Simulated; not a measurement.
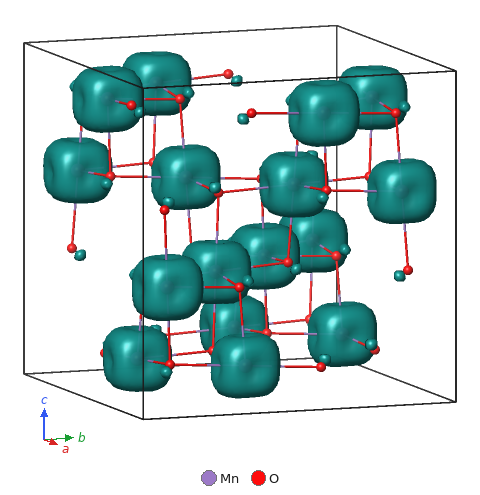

MnO2. Isosurfaces of the spin density at +0.2 (teal) and −0.2 e/Å³ (pink), seen slightly off an axis. Sticks mark near contacts.

Space group Fd-3m; a cell that goes back to a database of computed crystals (as listed there, or changed since), not necessarily the ambient phase; computed pressure about −2 GPa in this cell; spin-polarised.

Computed with an electronic-structure code, Kohn-Sham DFT of a periodic cell, PBEsol, built-in PAW.

In a PAW calculation such maps are meaningful between the atoms, not at the nuclei.

```xyz
48
Lattice="8.0400 0.0000 0.0000 0.0000 8.0400 0.0000 0.0000 0.0000 8.0400" Properties=species:S:1:pos:R:3 pbc="T T T"
Mn    5.0250    1.0050    1.0050
Mn    1.0050    5.0250    1.0050
Mn    1.0050    1.0050    5.0250
Mn    5.0250    5.0250    5.0250
Mn    7.0350    3.0150    1.0050
Mn    3.0150    7.0350    1.0050
Mn    3.0150    3.0150    5.0250
Mn    7.0350    7.0350    5.0250
Mn    5.0250    3.0150    3.0150
Mn    1.0050    7.0350    3.0150
Mn    1.0050    3.0150    7.0350
Mn    5.0250    7.0350    7.0350
Mn    7.0350    1.0050    3.0150
Mn    3.0150    5.0250    3.0150
Mn    3.0150    1.0050    7.0350
Mn    7.0350    5.0250    7.0350
O     6.9220    2.9020    2.9020
O     2.9020    6.9220    2.9020
O     2.9020    2.9020    6.9220
O     6.9220    6.9220    6.9220
O     5.1380    1.1180    2.9020
O     1.1180    5.1380    2.9020
O     1.1180    1.1180    6.9220
O     5.1380    5.1380    6.9220
O     6.9220    1.1180    1.1180
O     2.9020    5.1380    1.1180
O     2.9020    1.1180    5.1380
O     6.9220    5.1380    5.1380
O     5.1380    2.9020    1.1180
O     1.1180    6.9220    1.1180
O     1.1180    2.9020    5.1380
O     5.1380    6.9220    5.1380
O     0.8920    0.8920    3.1280
O     4.9120    4.9120    3.1280
O     4.9120    0.8920    7.1479
O     0.8920    4.9120    7.1479
O     3.1280    3.1280    3.1280
O     7.1479    7.1479    3.1280
O     7.1479    3.1280    7.1479
O     3.1280    7.1479    7.1479
O     0.8920    3.1280    0.8920
O     4.9120    7.1479    0.8920
O     4.9120    3.1280    4.9120
O     0.8920    7.1479    4.9120
O     3.1280    0.8920    0.8920
O     7.1479    4.9120    0.8920
O     7.1479    0.8920    4.9120
O     3.1280    4.9120    4.9120
```

> Where is the spin, and how is it ordered?

The largest spin moments sit on Mn: +2.5 μB (×16) in one cell of 48 atoms, with smaller moments on other sites: O (up to +0.06 μB): parallel moments (a ferromagnetic arrangement) in this solution. The cell of the calculation (12 atoms) carries 12.0 μB of net spin moment. Only one sign reaches the isovalue.

The PBEsol single point behind this (12 atoms in its input) took 8.1 s (wall time) on 4 threads of Arm Neoverse V2, with a peak memory of 0.69 GiB. Command: `dft run input.yaml --threads 4 --pin off --max-ram 11264MiB --backend cpu --events-out ev --progress --plain --runs-dir out`. The host was shared, so the time is rough. The program was a development build.
